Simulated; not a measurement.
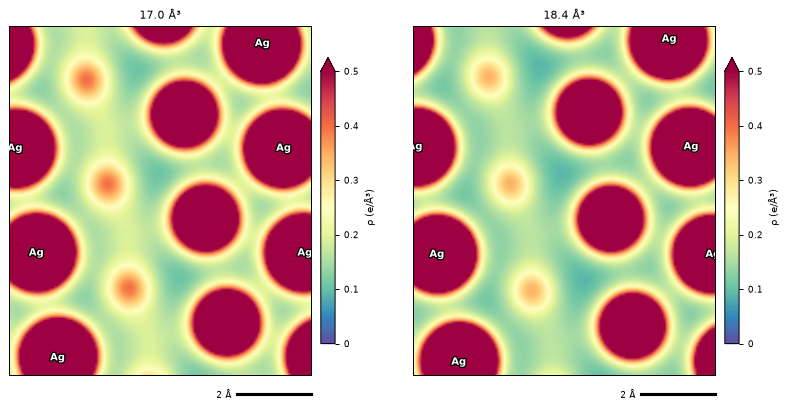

Ag. The valence charge density (pseudo) of cells scaled evenly to different volumes (given per atom above each panel), on the (100) plane of each (indices in the axes of the cell below), at one length scale and on one colour scale.

A structure from a database of computed crystals, not necessarily the ambient phase.

Theory: Kohn-Sham DFT of a periodic cell, r2SCAN, built-in PAW.

The density is the valence pseudo-density of a PAW calculation; it isn't the true density close to the nuclei.

The largest cell:

```yaml
crystal:
  lattice:
    - [2.96561, 0.00000, 0.00000]
    - [-1.48280, 0.85610, 7.25236]
    - [1.48280, -2.56829, 0.00000]
  atoms:
    - { symbol: Ag, position: [0.22228, 0.66684, 0.22228] }
    - { symbol: Ag, position: [0.77772, 0.33316, 0.77772] }
    - { symbol: Ag, position: [0.00000, 0.00000, 0.00000] }
```

| volume (Å³/atom) | Ag–Ag contact in the plane (Å) | ρ at its midpoint (e/Å³) | pressure (GPa) | 
| --- | --- | --- | --- |
| 16.97 | 2.886 | 0.211 | 2.4 | 
| 18.05 | 2.946 | ? | ? | 
| 18.41 | 2.966 | 0.183 | −5.1 | 

Q: What values belong in the row with question marks?

A: Over the known rows ln ρ falls by 1.78 per Å of Ag–Ag distance (the line through the two), which gives 0.190 e/Å³ at 2.946 Å; the calculation gives 0.189 e/Å³. For the pressure, a straight line in volume between the neighbouring rows gives −3.2 GPa; the calculation gives −3.6, lower because pressure rises ever faster on compression.

Time and hardware: 3 timed runs behind this (r2SCAN single point; inputs of 3 atoms) needed 11 s of wall time each, on 2 threads of AMD EPYC 7R13 (Zen 3). Launch command: `dft run input.yaml --threads 2 --pin off --max-ram 5632MiB --backend cpu --events-out ev --progress --plain --runs-dir out`. The hosts were shared, so the times are rough. The program was a development build.
